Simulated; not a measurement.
**Run report: CoSi2 (charge +4), geometry relaxation (part 1 of 2)**

CoSi2 (I4/mmm, 6 atoms in the cell, total charge +4), computed with DFT, PBEsol, plane waves, PAW, no spin polarisation.

The structure derives from an entry of the Crystallography Open Database. Some settings of this run were made unusual or wrong on purpose. Figures and captions count atoms from 1; the log counts them from 0 in places.

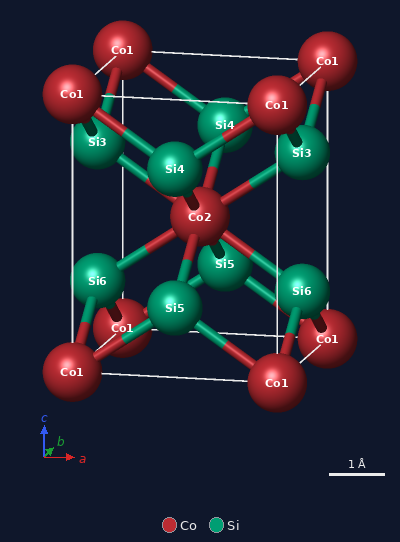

*The structure as given in the input (ball-and-stick view of the cell of the calculation, seen slightly off an axis; atoms are numbered from 1 in the order of the input).*

Near neighbours in the crystal (not all of them lie inside the picture): Co has 8 Si at 2.33 Å; Si has 4 Co at 2.33 Å.

**Input file**
```yaml
crystal:
  lattice:
    - [2.73594158, 2.73594158, 0.0]
    - [-2.73594158, 2.73594158, 0.0]
    - [0.0, 0.0, 5.2168827797]
  atoms:
    - { symbol: Co, position: [0.0, 0.0, 0.0] }
    - { symbol: Co, position: [0.5, 0.5, 0.5] }
    - { symbol: Si, position: [0.0, 0.5, 0.75] }
    - { symbol: Si, position: [0.5, 0.0, 0.75] }
    - { symbol: Si, position: [0.5, 0.0, 0.25] }
    - { symbol: Si, position: [0.0, 0.5, 0.25] }
basis:
  ecutwfc: 420
kpoints:
  mp_grid: { grid: [10, 10, 8] }
hamiltonian:
  xc: pbesol
scf:
  occupations: { method: gaussian, width: 0.1 }
  max_iter: 60
output:
  forces: true
  eigenvalues: true
  stress: true
relax:
  adjacent_minimum: "off"
  f_tol: 0.008
  max_steps: 40
  cell: { stress_tol: 0.015, fix: [a, b, gamma] }
total_charge: 4
```

Run as:
```bash
dft run input.yaml --threads 1 --pin off --max-ram 2560MiB --backend cpu --events-out ev --progress --plain --runs-dir out
```

**What the program printed**
```
The last accepted step is kept in [file] (removed where the run ends without a failure and the disk answers)
Engine: dft, aarch64-unknown-linux-gnu
Pseudopotentials: kind: paw
Pseudopotential: Co, paw, valence charge 17, recommended cutoff 420 eV (normal), Co.paw
Pseudopotential: Si, paw, valence charge 4, recommended cutoff 420 eV (normal), Si.paw
Functional definition: PBEsol
  exchange = pbesol_x
  correlation = pbesol_c
Crystal: 6 atoms, lattice volume = 78.101 Å³
Basis set: ecut = 420 eV, 1529 PW (Γ), exchange–correlation on 54×54×72 points (8 copies of the dense FFT grid, shifted against one another)
Bands: 29, of which v1, the nominal top of the filled ones, is band 23 counted from 1 (22 counted from 0)
Symmetry: 32 space group operations
Space group: I4/mmm (ITA 139), of the structure as read, at distance tolerance 4.3e-5 Å
k-points: 105 of 800
Non-local potential: Co, projectors of the file, l = 0: 3, l = 1: 2, l = 2: 3, l = 3: 1
Non-local potential: Si, projectors of the file, l = 0: 2, l = 1: 2, l = 2: 2
PAW form: soft (Blöchl's): semilocal exchange-correlation on the pseudo side does not see the compensation charge
PAW frozen core: Co, regenerated for the run's functional, and the local potential with it (the file was generated under x = pbe(κ = 0.804, μ = 0.2195149727645171), c = pbe(β = 0.06672455060314922))
PAW frozen core: Si, regenerated for the run's functional, and the local potential with it (the file was generated under x = pbe(κ = 0.804, μ = 0.2195149727645171), c = pbe(β = 0.06672455060314922))
PAW one-centre angular grid: Co, 590 points (default); XC on 64 Gauss nodes
PAW one-centre angular grid: Si, 110 points (default); XC on 64 Gauss nodes
Initial density: superposition of atomic densities (neutral atoms scaled as one to the charged cell's electrons: chi_scale 0, normalization atom), corrected by the library's trained network
Initial wavefunctions: pseudopotential atomic-orbital guess
Functional: x = pbesol(κ = 0.804, μ = 0.12345679012345678), c = pbesol(β = 0.046)
SCF iter   1: F=—  HF=-12843.056530 eV  |F-HF|=—  |Δ(HF+E_count)|=         —  Δρ=9.35e-1  dr2=4.56e2  ethr=1.77e-3  ⟨swp⟩=6.7  Hψ=15189  notcnv=0  defer=2
preconditioner: auto → Kerker (q_TF=auto, 2.498 Å⁻¹)  [metal: Δε(μ)=0.011 eV  Ē_g=15.153 eV  σ=0.100 eV  W_gap=0.06  n_scr=20 (ndim 8)  ℏωp=23.0 eV  f_vac=0.003  D(μ)=2.24/eV (n_scr^D=14)]
SCF iter   2: F=—  HF=-12744.752142 eV  |F-HF|=—  |Δ(HF+E_count)|=    9.83e1  Δρ=5.97e-1  dr2=1.33e2  ethr=1.77e-3  ⟨swp⟩=6.6  Hψ=15533  notcnv=0  defer=106
SCF iter   3: F=—  HF=-12731.593358 eV  |F-HF|=—  |Δ(HF+E_count)|=    1.32e1  Δρ=3.21e-1  dr2=8.04e1  ethr=1.77e-3  ⟨swp⟩=4.8  Hψ=10888  notcnv=0  defer=74
SCF iter   4: F=—  HF=-12726.552151 eV  |F-HF|=—  |Δ(HF+E_count)|=    5.04e0  Δρ=4.35e-1  dr2=9.16e1  ethr=1.77e-3  ⟨swp⟩=4.6  Hψ=9234  notcnv=0  defer=105
SCF iter   5: F=—  HF=-12722.861466 eV  |F-HF|=—  |Δ(HF+E_count)|=    3.69e0  Δρ=2.33e-1  dr2=2.70e1  ethr=1.77e-3  ⟨swp⟩=3.8  Hψ=7945  notcnv=0  defer=64
SCF iter   6: F=—  HF=-12726.266300 eV  |F-HF|=—  |Δ(HF+E_count)|=    3.40e0  Δρ=2.48e-1  dr2=3.98e1  ethr=1.77e-3  ⟨swp⟩=3.9  Hψ=8285  notcnv=0  defer=78
SCF iter   7: F=—  HF=-12724.012931 eV  |F-HF|=—  |Δ(HF+E_count)|=    2.25e0  Δρ=1.62e-1  dr2=1.73e1  ethr=1.77e-3  ⟨swp⟩=2.1  Hψ=4924  notcnv=0  defer=117
SCF iter   8: F=—  HF=-12722.770341 eV  |F-HF|=—  |Δ(HF+E_count)|=    1.24e0  Δρ=7.64e-2  dr2=3.73e0  ethr=1.77e-3  ⟨swp⟩=2.5  Hψ=4984  notcnv=0  defer=111
SCF iter   9: F=—  HF=-12722.461690 eV  |F-HF|=—  |Δ(HF+E_count)|=   3.09e-1  Δρ=5.97e-3  dr2=2.07e-2  ethr=1.77e-3  ⟨swp⟩=2.6  Hψ=4750  notcnv=0  defer=108
SCF iter  10: F=—  HF=-12722.461244 eV  |F-HF|=—  |Δ(HF+E_count)|=   4.46e-4  Δρ=1.23e-3  dr2=1.13e-3  ethr=4.50e-5  ⟨swp⟩=2.1  Hψ=4211  notcnv=0  defer=96
SCF iter  11: F=—  HF=-12722.461363 eV  |F-HF|=—  |Δ(HF+E_count)|=   1.19e-4  Δρ=5.17e-4  dr2=1.38e-4  ethr=2.45e-6  ⟨swp⟩=2.0  Hψ=4370  notcnv=0  defer=96
SCF iter  12: F=—  HF=-12722.461363 eV  |F-HF|=—  |Δ(HF+E_count)|=   2.71e-8  Δρ=1.28e-4  dr2=6.93e-6  ethr=3.00e-7  ⟨swp⟩=2.1  Hψ=4108  notcnv=0  defer=96
SCF iter  13: F=—  HF=-12722.461322 eV  |F-HF|=—  |Δ(HF+E_count)|=   4.12e-5  Δρ=7.07e-5  dr2=2.82e-6  ethr=1.51e-8  ⟨swp⟩=2.1  Hψ=4485  notcnv=0  defer=97
SCF iter  14: F=-12722.461322 eV  HF=-12722.461322 eV  |F-HF|=5.79e-9  |Δ(HF+E_count)|=   3.80e-8  Δρ=6.31e-6  dr2=2.58e-8  ethr=2.17e-10  ⟨swp⟩=9.6  Hψ=18110  notcnv=0
SCF 1 converged in 14 iterations: F = -12722.461322 eV  dr2 = 2.58e-8
  greatest PAW one-centre occupation: 1.001 electrons in one spin orbital (limit 2), on the Co atom at site 1 (counted from 0), in its partial waves of l = 0
relax step   1: F+E_penalty+E_count = -12722.46132177 eV  Δ(F+E_penalty+E_count) = +0.000e0 eV  max|allowed force component| = 2.544e-17 eV/Å  Δτ_max = 0.0000 Å  P = +37.382 GPa  Ω = 78.101 Å³  fix = [a, b, gamma]  reactions: a +35.379, b +35.379 GPa  (14 SCF iters, dr2 threshold 1.00e-7 eV, accepted)
Crystal: 6 atoms, lattice volume = 81.908 Å³
Basis set: ecut = 420 eV, 1611 PW (Γ), exchange–correlation on 54×54×72 points (8 copies of the dense FFT grid, shifted against one another)
Initial density: handed on by an earlier stage of this run
Initial wavefunctions: those handed on with the density
SCF iter   1: F=—  HF=-12719.626008 eV  |F-HF|=—  |Δ(HF+E_count)|=         —  Δρ=6.58e-2  dr2=2.98e0  ethr=3.10e-3  ⟨swp⟩=6.6  Hψ=13437  notcnv=0
preconditioner: auto → LDOS  [metal: Δε(μ)=0.003 eV  Ē_g=5.506 eV  σ=0.100 eV  W_gap=0.02  n_scr=20 (ndim 8)  ℏωp=22.5 eV  f_vac=0.013  D(μ)=4.28/eV (n_scr^D=36)  β→1.0]
SCF iter   2: F=—  HF=-12719.550410 eV  |F-HF|=—  |Δ(HF+E_count)|=   7.56e-2  Δρ=6.61e-2  dr2=2.14e0  ethr=3.10e-3  ⟨swp⟩=2.3  Hψ=5555  notcnv=0  defer=95
preconditioner: auto → Kerker (q_TF=auto, 2.478 Å⁻¹)  [metal: Δε(μ)=0.007 eV  Ē_g=5.599 eV  σ=0.100 eV  W_gap=0.04  n_scr=20 (ndim 8)  ℏωp=22.5 eV  f_vac=0.008  D(μ)=4.01/eV (n_scr^D=36)  β→0.5]
SCF iter   3: F=—  HF=-12719.375185 eV  |F-HF|=—  |Δ(HF+E_count)|=   1.75e-1  Δρ=5.20e-3  dr2=1.38e-2  ethr=3.10e-3  ⟨swp⟩=2.0  Hψ=4298  notcnv=0  defer=93
SCF iter   4: F=—  HF=-12719.375765 eV  |F-HF|=—  |Δ(HF+E_count)|=   5.80e-4  Δρ=1.46e-3  dr2=8.41e-4  ethr=3.00e-5  ⟨swp⟩=2.0  Hψ=6555  notcnv=0  defer=94
SCF iter   5: F=—  HF=-12719.375672 eV  |F-HF|=—  |Δ(HF+E_count)|=   9.33e-5  Δρ=4.41e-4  dr2=1.10e-4  ethr=1.83e-6  ⟨swp⟩=2.5  Hψ=5099  notcnv=0  defer=94
SCF iter   6: F=—  HF=-12719.375637 eV  |F-HF|=—  |Δ(HF+E_count)|=   3.53e-5  Δρ=1.50e-4  dr2=2.00e-5  ethr=2.39e-7  ⟨swp⟩=1.7  Hψ=4110  notcnv=0  defer=94
SCF iter   7: F=—  HF=-12719.375651 eV  |F-HF|=—  |Δ(HF+E_count)|=   1.45e-5  Δρ=4.88e-5  dr2=2.08e-6  ethr=4.34e-8  ⟨swp⟩=2.2  Hψ=3934  notcnv=0  defer=94
SCF iter   8: F=-12719.375653 eV  HF=-12719.375653 eV  |F-HF|=1.81e-7  |Δ(HF+E_count)|=   1.69e-6  Δρ=2.61e-5  dr2=4.30e-7  ethr=1.30e-9  ⟨swp⟩=8.5  Hψ=14466  notcnv=0
SCF 2 converged in 8 iterations: F = -12719.375653 eV  dr2 = 4.30e-7
[... from here on the iterations of each SCF are left out, up to the last one ...]
relax step   2: F+E_penalty+E_count = -12719.37565279 eV  Δ(F+E_penalty+E_count) = +3.086e0 eV  max|allowed force component| = 3.238e-17 eV/Å  Δτ_max = 0.0000 Å  P = +25.527 GPa  Ω = 81.908 Å³  energy of the carried Pulay correction = -2.949e-3 eV  fix = [a, b, gamma]  reactions: a +25.559, b +25.559 GPa  (8 SCF iters, dr2 threshold 6.00e-7 eV, accepted)
Crystal: 6 atoms, lattice volume = 85.715 Å³
Basis set: ecut = 420 eV, 1691 PW (Γ), exchange–correlation on 54×54×72 points (8 copies of the dense FFT grid, shifted against one another)
preconditioner: auto → LDOS  [metal: Δε(μ)=0.009 eV  Ē_g=5.267 eV  σ=0.100 eV  W_gap=0.05  n_scr=20 (ndim 8)  ℏωp=22.0 eV  f_vac=0.015  D(μ)=4.43/eV (n_scr^D=36)  β→1.0]
preconditioner: auto → Kerker (q_TF=auto, 2.459 Å⁻¹)  [metal: Δε(μ)=0.024 eV  Ē_g=5.354 eV  σ=0.100 eV  W_gap=0.14  n_scr=20 (ndim 8)  ℏωp=22.0 eV  f_vac=0.010  D(μ)=4.18/eV (n_scr^D=36)  β→0.5]
SCF 3 converged in 8 iterations: F = -12716.303070 eV  dr2 = 2.24e-7
relax step   3: F+E_penalty+E_count = -12716.30307023 eV  Δ(F+E_penalty+E_count) = +3.073e0 eV  max|allowed force component| = 6.014e-17 eV/Å  Δτ_max = 0.0000 Å  P = +16.043 GPa  Ω = 85.715 Å³  energy of the carried Pulay correction = -5.760e-3 eV  fix = [a, b, gamma]  reactions: a +17.466, b +17.466 GPa  (8 SCF iters, dr2 threshold 6.00e-7 eV, accepted)
Crystal: 6 atoms, lattice volume = 89.528 Å³
Basis set: ecut = 420 eV, 1771 PW (Γ), exchange–correlation on 54×54×72 points (8 copies of the dense FFT grid, shifted against one another)
preconditioner: auto → LDOS  [metal: Δε(μ)=0.004 eV  Ē_g=5.038 eV  σ=0.100 eV  W_gap=0.02  n_scr=20 (ndim 8)  ℏωp=21.5 eV  f_vac=0.017  D(μ)=4.85/eV (n_scr^D=44)  β→1.0]
SCF 4 converged in 8 iterations: F = -12713.258161 eV  dr2 = 6.15e-9
relax step   4: F+E_penalty+E_count = -12713.25816120 eV  Δ(F+E_penalty+E_count) = +3.045e0 eV  max|allowed force component| = 5.089e-17 eV/Å  Δτ_max = 0.0000 Å  P = +8.088 GPa  Ω = 89.528 Å³  energy of the carried Pulay correction = -8.445e-3 eV  fix = [a, b, gamma]  reactions: a +10.829, b +10.829 GPa  (8 SCF iters, dr2 threshold 6.00e-7 eV, accepted)
Crystal: 6 atoms, lattice volume = 90.466 Å³
Basis set: ecut = 420 eV, 1781 PW (Γ), exchange–correlation on 54×54×72 points (8 copies of the dense FFT grid, shifted against one another)
preconditioner: auto → LDOS  [metal: Δε(μ)=0.012 eV  Ē_g=5.011 eV  σ=0.100 eV  W_gap=0.07  n_scr=20 (ndim 8)  ℏωp=21.4 eV  f_vac=0.014  D(μ)=4.36/eV (n_scr^D=36)  β→1.0]
SCF 5 converged in 7 iterations: F = -12712.512946 eV  dr2 = 1.81e-8
relax step   5: F+E_penalty+E_count = -12712.51294581 eV  Δ(F+E_penalty+E_count) = +7.452e-1 eV  max|allowed force component| = 7.864e-17 eV/Å  Δτ_max = 0.0000 Å  P = +6.290 GPa  Ω = 90.466 Å³  energy of the carried Pulay correction = -9.087e-3 eV  fix = [a, b, gamma]  reactions: a +9.396, b +9.396 GPa  (7 SCF iters, dr2 threshold 6.00e-7 eV, accepted)
Crystal: 6 atoms, lattice volume = 90.494 Å³
preconditioner: auto → LDOS  [metal: Δε(μ)=0.001 eV  Ē_g=5.027 eV  σ=0.100 eV  W_gap=0.01  n_scr=20 (ndim 8)  ℏωp=21.4 eV  f_vac=0.012  D(μ)=4.20/eV (n_scr^D=36)  β→1.0]
SCF 6 converged in 7 iterations: F = -12712.490295 eV  dr2 = 2.53e-10
relax step   6: F+E_penalty+E_count = -12712.49029485 eV  Δ(F+E_penalty+E_count) = +2.265e-2 eV  max|allowed force component| = 6.476e-17 eV/Å  Δτ_max = 0.0000 Å  P = +6.235 GPa  Ω = 90.494 Å³  energy of the carried Pulay correction = -9.106e-3 eV  fix = [a, b, gamma]  reactions: a +9.353, b +9.353 GPa  (7 SCF iters, dr2 threshold 1.48e-8 eV, accepted)
Basis set: ecut = 420 eV, 1781 PW (Γ), exchange–correlation on 54×54×90 points (8 copies of the dense FFT grid, shifted against one another)
Initial wavefunctions: pseudopotential atomic-orbital guess (no wavefunctions were taken with the density)
preconditioner: auto → LDOS  [metal: Δε(μ)=0.002 eV  Ē_g=5.024 eV  σ=0.100 eV  W_gap=0.01  n_scr=20 (ndim 8)  ℏωp=21.4 eV  f_vac=0.012  D(μ)=4.18/eV (n_scr^D=36)  β→1.0]
SCF 7 converged in 11 iterations: F = -12712.585124 eV  dr2 = 6.40e-15
relax step   7: F+E_penalty+E_count = -12712.58512441 eV  Δ(F+E_penalty+E_count) = -9.483e-2 eV  max|allowed force component| = 1.087e-16 eV/Å  Δτ_max = 0.0000 Å  P = +7.875 GPa  Ω = 90.494 Å³  fix = [a, b, gamma]  reactions: a +9.912, b +9.912 GPa  stress off target by 3.80e0 GPa on what of the cell is left free  SCF on the basis re-selected at this cell (its energy is not comparable with the rows above)  (11 SCF iters)
basis re-selected at this cell: Δ(F+E_penalty+E_count) = -9.483e-2 eV, ΔP = +1.640 GPa vs the last step (what re-selecting the basis moved, of the pressure what is left beyond the Pulay correction that the steps carried, after the strain that the cell walked since its last selection, with what the two solves' SCF thresholds leave and, on support functions, any second-order correction that the steps lacked; it is no measure of the basis error at this ecutwfc). The dense FFT grid was sized anew with the basis: this SCF ran on 27×27×45 points, the steps before it on 27×27×36, so part of this shift can come from that change (see relax.cell in the input reference). This SCF's stress stands 3.80e0 GPa from its target on what of the cell is left free (relax.cell.stress_tol is 1.50e-2 GPa) and its largest allowed force component is 1.09e-16 eV/Å (relax.f_tol is 8.00e-3 eV/Å): not within both, so this SCF does not close the relaxation
Crystal: 6 atoms, lattice volume = 91.916 Å³
Basis set: ecut = 420 eV, 1813 PW (Γ), exchange–correlation on 54×54×90 points (8 copies of the dense FFT grid, shifted against one another)
preconditioner: auto → LDOS  [metal: Δε(μ)=0.003 eV  Ē_g=4.922 eV  σ=0.100 eV  W_gap=0.02  n_scr=20 (ndim 8)  ℏωp=21.2 eV  f_vac=0.014  D(μ)=4.61/eV (n_scr^D=36)  β→1.0]
SCF 8 converged in 7 iterations: F = -12711.496218 eV  dr2 = 5.49e-7
relax step   8: F+E_penalty+E_count = -12711.49621760 eV  Δ(F+E_penalty+E_count) = +1.089e0 eV  max|allowed force component| = 4.626e-17 eV/Å  Δτ_max = 0.0000 Å  P = +5.797 GPa  Ω = 91.916 Å³  energy of the carried Pulay correction = -9.346e-4 eV  fix = [a, b, gamma]  reactions: a +8.040, b +8.040 GPa  (7 SCF iters, dr2 threshold 6.00e-7 eV, accepted)
Crystal: 6 atoms, lattice volume = 92.776 Å³
Basis set: ecut = 420 eV, 1837 PW (Γ), exchange–correlation on 54×54×90 points (8 copies of the dense FFT grid, shifted against one another)
preconditioner: auto → LDOS  [metal: Δε(μ)=0.006 eV  Ē_g=4.881 eV  σ=0.100 eV  W_gap=0.03  n_scr=20 (ndim 8)  ℏωp=21.1 eV  f_vac=0.014  D(μ)=4.70/eV (n_scr^D=36)  β→1.0]
SCF 9 converged in 7 iterations: F = -12710.843064 eV  dr2 = 1.92e-7
relax step   9: F+E_penalty+E_count = -12710.84306394 eV  Δ(F+E_penalty+E_count) = +6.532e-1 eV  max|allowed force component| = 4.626e-17 eV/Å  Δτ_max = 0.0000 Å  P = +4.603 GPa  Ω = 92.776 Å³  energy of the carried Pulay correction = -1.587e-3 eV  fix = [a, b, gamma]  reactions: a +6.946, b +6.946 GPa  (7 SCF iters, dr2 threshold 6.00e-7 eV, accepted)
Crystal: 6 atoms, lattice volume = 92.725 Å³
preconditioner: auto → LDOS  [metal: Δε(μ)=0.002 eV  Ē_g=4.900 eV  σ=0.100 eV  W_gap=0.01  n_scr=20 (ndim 8)  ℏωp=21.1 eV  f_vac=0.012  D(μ)=4.61/eV (n_scr^D=36)  β→1.0]
SCF 10 converged in 6 iterations: F = -12710.881750 eV  dr2 = 1.20e-9
relax step  10: F+E_penalty+E_count = -12710.88175009 eV  Δ(F+E_penalty+E_count) = -3.869e-2 eV  max|allowed force component| = 5.551e-17 eV/Å  Δτ_max = 0.0000 Å  P = +4.656 GPa  Ω = 92.725 Å³  energy of the carried Pulay correction = -1.546e-3 eV  fix = [a, b, gamma]  reactions: a +6.992, b +6.992 GPa  (6 SCF iters, dr2 threshold 1.72e-8 eV, accepted)
Crystal: 6 atoms, lattice volume = 92.713 Å³
preconditioner: auto → LDOS  [metal: Δε(μ)=0.002 eV  Ē_g=4.900 eV  σ=0.100 eV  W_gap=0.01  n_scr=20 (ndim 8)  ℏωp=21.1 eV  f_vac=0.012  D(μ)=4.62/eV (n_scr^D=36)  β→1.0]
SCF 11 converged in 6 iterations: F = -12710.890766 eV  dr2 = 6.64e-10
relax step  11: F+E_penalty+E_count = -12710.89076622 eV  Δ(F+E_penalty+E_count) = -9.016e-3 eV  max|allowed force component| = 3.007e-17 eV/Å  Δτ_max = 0.0000 Å  P = +4.672 GPa  Ω = 92.713 Å³  energy of the carried Pulay correction = -1.537e-3 eV  fix = [a, b, gamma]  reactions: a +7.007, b +7.007 GPa  (6 SCF iters, dr2 threshold 7.09e-10 eV, accepted)
preconditioner: auto → LDOS  [metal: Δε(μ)=0.000 eV  Ē_g=4.898 eV  σ=0.100 eV  W_gap=0.00  n_scr=20 (ndim 8)  ℏωp=21.1 eV  f_vac=0.012  D(μ)=4.62/eV (n_scr^D=36)  β→1.0]
SCF 12 converged in 10 iterations: F = -12710.892531 eV  dr2 = 3.27e-12
relax step  12: F+E_penalty+E_count = -12710.89253053 eV  Δ(F+E_penalty+E_count) = -1.764e-3 eV  max|allowed force component| = 5.551e-17 eV/Å  Δτ_max = 0.0000 Å  P = +4.677 GPa  Ω = 92.713 Å³  fix = [a, b, gamma]  reactions: a +6.994, b +6.994 GPa  stress off target by 4.39e-2 GPa on what of the cell is left free  SCF on the basis re-selected at this cell (its energy is not comparable with the rows above)  (10 SCF iters)
basis re-selected at this cell: Δ(F+E_penalty+E_count) = -1.764e-3 eV, ΔP = +0.005 GPa vs the last step (what re-selecting the basis moved, of the pressure what is left beyond the Pulay correction that the steps carried, after the strain that the cell walked since its last selection, with what the two solves' SCF thresholds leave and, on support functions, any second-order correction that the steps lacked; it is no measure of the basis error at this ecutwfc). This SCF's stress stands 4.39e-2 GPa from its target on what of the cell is left free (relax.cell.stress_tol is 1.50e-2 GPa) and its largest allowed force component is 5.55e-17 eV/Å (relax.f_tol is 8.00e-3 eV/Å): not within both, so this SCF does not close the relaxation
Crystal: 6 atoms, lattice volume = 92.741 Å³
preconditioner: auto → LDOS  [metal: Δε(μ)=0.001 eV  Ē_g=4.896 eV  σ=0.100 eV  W_gap=0.00  n_scr=20 (ndim 8)  ℏωp=21.1 eV  f_vac=0.012  D(μ)=4.62/eV (n_scr^D=36)  β→1.0]
SCF 13 converged in 6 iterations: F = -12710.871696 eV  dr2 = 4.18e-9
relax step  13: F+E_penalty+E_count = -12710.87169556 eV  Δ(F+E_penalty+E_count) = +2.083e-2 eV  max|allowed force component| = 7.864e-17 eV/Å  Δτ_max = 0.0000 Å  P = +4.643 GPa  Ω = 92.741 Å³  energy of the carried Pulay correction = -1.539e-5 eV  fix = [a, b, gamma]  reactions: a +6.963, b +6.963 GPa  (6 SCF iters, dr2 threshold 4.82e-9 eV, accepted)
iter 1 solved again at ethr=1.45e-6 eV; its pass at ethr=3.10e-3 eV (dr2=6.67e-4 eV) is discarded
SCF iter   1: F=—  HF=-12710.871716 eV  |F-HF|=—  |Δ(HF+E_count)|=         —  Δρ=1.89e-6  dr2=2.42e-9  ethr=1.45e-6  ⟨swp⟩=2.9  Hψ=20991  notcnv=0
eigensolver tolerance schedule: the retry pair's looser diagonalisation over-reported the residual by 275805.39 of it (diagonalisation noise at an unbounded share of the residual, at the tolerance the schedule requests for it); recorded, not acted on — ethr = c·dr2/N_el stays at c = 1.0e-1
preconditioner: auto → LDOS  [metal: Δε(μ)=0.001 eV  Ē_g=4.897 eV  σ=0.100 eV  W_gap=0.00  n_scr=20 (ndim 8)  ℏωp=21.1 eV  f_vac=0.012  D(μ)=4.62/eV (n_scr^D=36)  β→1.0]
SCF iter   2: F=—  HF=-12710.871713 eV  |F-HF|=—  |Δ(HF+E_count)|=   3.66e-6  Δρ=1.05e-5  dr2=7.59e-8  ethr=5.26e-12  ⟨swp⟩=3.9  Hψ=8056  notcnv=0
SCF iter   3: F=—  HF=-12710.871713 eV  |F-HF|=—  |Δ(HF+E_count)|=   5.06e-9  Δρ=2.59e-6  dr2=5.75e-9  ethr=5.26e-12  ⟨swp⟩=2.0  Hψ=5510  notcnv=0
SCF iter   4: F=—  HF=-12710.871713 eV  |F-HF|=—  |Δ(HF+E_count)|=  2.06e-10  Δρ=1.58e-6  dr2=1.47e-9  ethr=5.26e-12  ⟨swp⟩=1.0  Hψ=3047  notcnv=0
SCF iter   5: F=—  HF=-12710.871713 eV  |F-HF|=—  |Δ(HF+E_count)|=  1.31e-10  Δρ=1.97e-7  dr2=9.38e-12  ethr=3.19e-12  ⟨swp⟩=1.7  Hψ=3322  notcnv=0
SCF iter   6: F=-12710.871713 eV  HF=-12710.871713 eV  |F-HF|=0.00e0  |Δ(HF+E_count)|=  7.28e-12  Δρ=2.93e-8  dr2=2.11e-13  ethr=1.00e-12  ⟨swp⟩=5.6  Hψ=13135  notcnv=0
SCF 14 converged in 6 iterations: F = -12710.871713 eV  dr2 = 2.11e-13
relax step  14: F+E_penalty+E_count = -12710.87171251 eV  Δ(F+E_penalty+E_count) = -1.695e-5 eV  max|allowed force component| = 6.014e-17 eV/Å  Δτ_max = 0.0000 Å  P = +4.641 GPa  Ω = 92.741 Å³  fix = [a, b, gamma]  reactions: a +6.960, b +6.960 GPa  stress off target by 1.65e-3 GPa on what of the cell is left free  SCF on the basis re-selected at this cell (its energy is not comparable with the rows above)  (6 SCF iters)
```

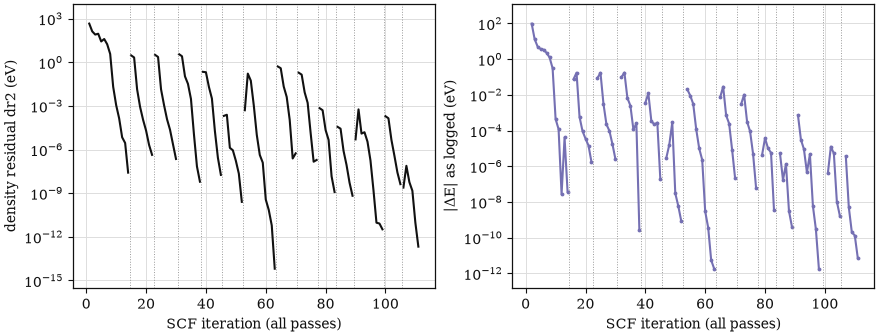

*Convergence of the self-consistent field: density residual dr2 and size of the energy change against the SCF iteration. The dotted lines part the SCF passes of the relaxation: geometry steps, rejected trials and re-solves on a re-selected basis.*

The 14 passes take 6 to 14 iterations each, 111 in all.

Run time: the run behind this (6 atoms in its input) needed 4.8 min on one thread of Arm Neoverse V1, with a peak memory of 0.5 GiB. The host was shared, so the time is rough. The program was a development build.
